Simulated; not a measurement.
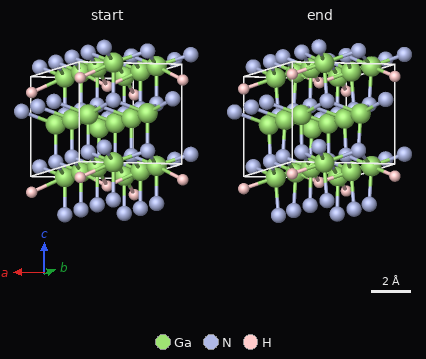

The structure of a defect cell of composition Ga$_{6}$HN$_{6}$ (cell charge −1) before (left) and after (right) a relaxation, at one scale.

A ball-and-stick model of the larger cell on standard axes (2 times the calculation's cell), seen from a free direction.

Case: H interstitial, charge -1, atoms relaxed.

The calculation used DFT PBE, scalar-relativistic, plane waves, PAW.

The input:
```yaml
crystal:
  lattice:
    - [0.0, 0.0, -5.2431684262]
    - [4.827556226, 2.7871908866, 0.0]
    - [1.0e-10, -5.5743817732, 0.0]
  atoms:
    - { symbol: Ga, position: [0.5008651352, 0.6666666667, 0.6666666667] }
    - { symbol: Ga, position: [0.5008651352, 0.3333333333, 0.0] }
    - { symbol: Ga, position: [0.5008651352, 1.0, 0.3333333333] }
    - { symbol: Ga, position: [0.0008651352, 0.3333333333, 0.3333333333] }
    - { symbol: Ga, position: [0.0008651352, 0.0, 0.6666666667] }
    - { symbol: Ga, position: [0.0008651352, 0.6666666667, 0.0] }
    - { symbol: "N", position: [0.1241348648, 0.6666666667, 0.6666666667] }
    - { symbol: "N", position: [0.1241348648, 0.3333333333, 0.0] }
    - { symbol: "N", position: [0.1241348648, 1.0, 0.3333333333] }
    - { symbol: "N", position: [0.6241348648, 0.3333333333, 0.3333333333] }
    - { symbol: "N", position: [0.6241348648, 0.0, 0.6666666667] }
    - { symbol: "N", position: [0.6241348648, 0.6666666667, 0.0] }
    - { symbol: H, position: [0.8409215319, -0.0060824792, 0.0049553781] }
total_charge: -1
basis:
  ecutwfc: 420
  xc_grid: 2
kpoints:
  mp_grid: { grid: [3, 3, 3], shift: [0.0, 0.0, 0.0] }
hamiltonian:
  xc: pbe
scf:
  occupations: { method: gaussian, width: 0.02 }
output:
  forces: true
  stress: false
  eigenvalues: true
  write_density: true
  write_potential: true
  elf: true
  volumetric_format: npy
relax:
  adjacent_minimum: "off"
  f_tol: 0.02
  max_steps: 60
```

Launched with:
```bash
dft run input.yaml --threads 4 --pin off --max-ram 10240MiB --backend cpu --events-out ev --progress --plain --runs-dir out
```

**What changed between the two?**

Over 4 accepted moves (5 points after the start) the energy falls by 0.744 eV per cell of the calculation. The largest force component goes from 1.4 to 0.016 eV/Å. 1 step only repeated the SCF at the same geometry. The atom that moves furthest is H13 (0.20 Å roughly along [1 0 3]). By element the largest moves are H 0.20 Å, Ga 0.13 Å, N 0.12 Å. The cell doesn't change. Among the contacts that change: Ga5–H13 2.080 → 1.838 Å, Ga4–H13 2.042 → 1.839 Å, Ga6–H13 1.995 → 1.839 Å, Ga1–N7 1.975 → 1.936 Å. Among the angles between lasting bonds that change: Ga5–N7–Ga6 109.8° → 97.8°, N8–Ga4–N9 109.8° → 118.6°, N7–Ga4–N8 109.8° → 103.3°. Cost: 28 s on 4 threads of Arm Neoverse V2, on a shared host, peak memory 0.55 GiB.

Limits of the set-up: the periodic images lie only 5.2 Å apart, so the values are limited by the cell's size; the cell is charged, on a uniform background, and energies carry no finite-size correction.
